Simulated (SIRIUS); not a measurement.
# Nb: 7 runs along one coordinate

System: Nb (Im-3m, 1 atom in the cell).
Method: Kohn-Sham DFT of a periodic cell, PBE, dojo-sr-pbe-0.4.1-standard, no spin polarisation (SIRIUS 7.10.0).

The 7 runs differ only in the geometry, by an even scaling of the cell at fixed fractional positions. The structure derives from an entry of the Crystallography Open Database.

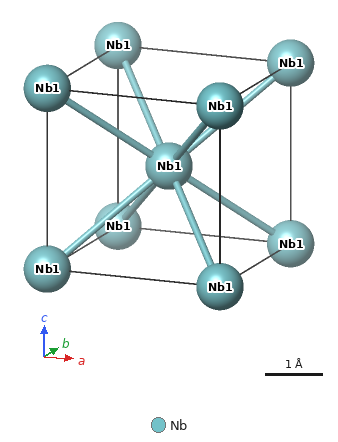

Figure 1. The structure of run 4 (ball-and-stick view of the cell 2 times as large as that of the calculation, set on its symmetry axes, seen at an oblique angle; atoms are numbered from 1 in the order of the input).

### Input of run 4
```
{
  "control": {
    "processing_unit": "cpu",
    "verbosity": 2,
    "num_bands_to_print": 13,
    "print_forces": true,
    "print_stress": true
  },
  "parameters": {
    "electronic_structure_method": "pseudopotential",
    "xc_functionals": ["XC_GGA_X_PBE", "XC_GGA_C_PBE"],
    "gk_cutoff": 9.1,
    "pw_cutoff": 18.2,
    "ngridk": [11, 11, 11],
    "shiftk": [0, 0, 0],
    "smearing": "fermi_dirac",
    "smearing_width": 0.0018374661,
    "num_bands": 13,
    "num_mag_dims": 0,
    "num_dft_iter": 100,
    "energy_tol": 1e-08,
    "density_tol": 1e-06
  },
  "iterative_solver": {
    "type": "davidson",
    "min_tolerance": 1e-09,
    "tolerance_scale": [0.1, 0.25]
  },
  "mixer": {
    "type": "anderson",
    "beta": 0.7,
    "max_history": 8
  },
  "settings": {
    "tol_ne": 1e-10,
    "pseudo_grid_cutoff": 6.5
  },
  "unit_cell": {
    "lattice_vectors": [
      [-3.144409785071, 3.144409785071, 3.144409785071],
      [3.144409785071, -3.144409785071, 3.144409785071],
      [3.144409785071, 3.144409785071, -3.144409785071]
    ],
    "atom_coordinate_units": "lattice",
    "atom_types": ["Nb"],
    "atom_files": {
      "Nb": "Nb.json"
    },
    "atoms": {
      "Nb": [
        [0.0, 0.0, 0.0]
      ]
    }
  }
}
```

Command:
```bash
upf_to_json Nb.upf
OMP_NUM_THREADS=1 sirius.scf --input=sirius.json --output=out.json --task=0
```

Run 6 has the same physical settings and fractional positions; its lattice vectors (Å) are:
```
  -1.685847    1.685847    1.685847
   1.685847   -1.685847    1.685847
   1.685847    1.685847   -1.685847
```

### Results, with one run withheld

```csv
run,volume per atom (Å³),"free energy per atom, from the lowest run given (meV)",pressure (GPa)
1,17.322,24.92,9.41
2,17.691,7.95,5.33
3,18.060,0.00,1.57
4,18.428,0.36,−1.90
5,18.797,8.34,−5.07
6,19.165,?,?
7,19.534,44.60,−10.58
```

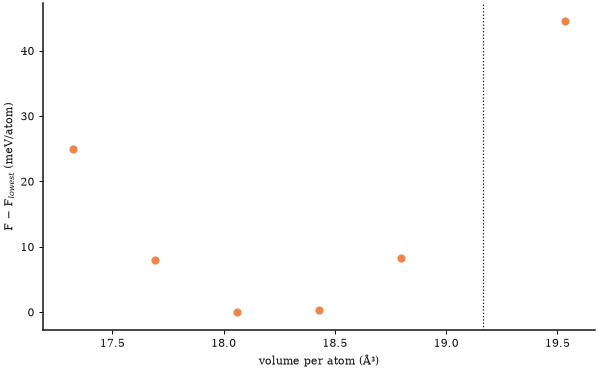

Figure 2. Free energy per atom of the runs given; the dotted line marks run 6.

Estimate the energy of run 6 from the others.

A cubic polynomial in V^(−2/3) (the Birch–Murnaghan form), fitted to the 6 runs given, misses them by at most 0.01 meV per atom. With x = V^(−2/3) − 0.14410 Å⁻², it reads F = −0.72259 − 611.05 x + 1.0531e+06 x² − 2.7136e+06 x³ (meV per atom). At run 6 it gives 23.24 meV per atom, and the run itself gives 23.31. The slope of the fit gives a pressure −dF/dV of −7.92 GPa there, and the run prints −7.96 GPa. The fit has its minimum at 18.226 Å³ per atom, where V d²F/dV² gives 171 GPa: the bulk modulus at this level, since symmetry fixes the shape and the positions.

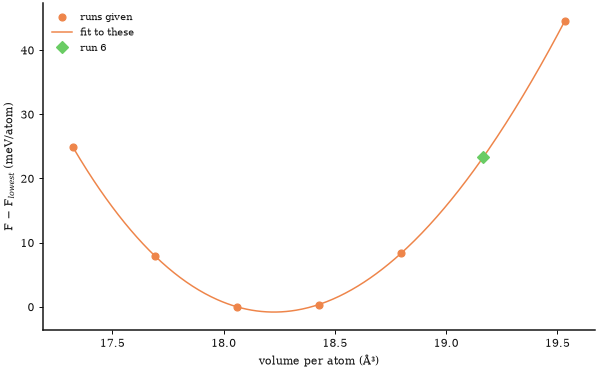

Figure 3. The fit and the withheld run.

### Some lines of the output (run 6)
```
[...]
[find] Total energy                   :     -62.28456061 (Ha),    -124.56912122 (Ry)
[find] Free energy (E-TS)             :     -62.28508331 (Ha),    -124.57016661 (Ry)
[find] Efermi                         :       0.61380355
[find] Total energy                   :     -62.28456081 (Ha),    -124.56912161 (Ry)
[find] Free energy (E-TS)             :     -62.28508350 (Ha),    -124.57016699 (Ry)
[find] Efermi                         :       0.61380100
[find] Total energy                   :     -62.28456090 (Ha),    -124.56912180 (Ry)
[find] Free energy (E-TS)             :     -62.28508353 (Ha),    -124.57016705 (Ry)
[find] Efermi                         :       0.61380932
[find] Total energy                   :     -62.28456091 (Ha),    -124.56912182 (Ry)
[find] Free energy (E-TS)             :     -62.28508353 (Ha),    -124.57016706 (Ry)
[find] Efermi                         :       0.61380983
[find] Efermi                         :       0.61380964
[find] Efermi                         :       0.61380987
```

Timing: 7 timed runs behind this (PBE single point) needed 20 to 22 s of wall time each (median 20 s), on one thread of Arm Neoverse V1. The hosts were shared with other jobs, which can slow a run.
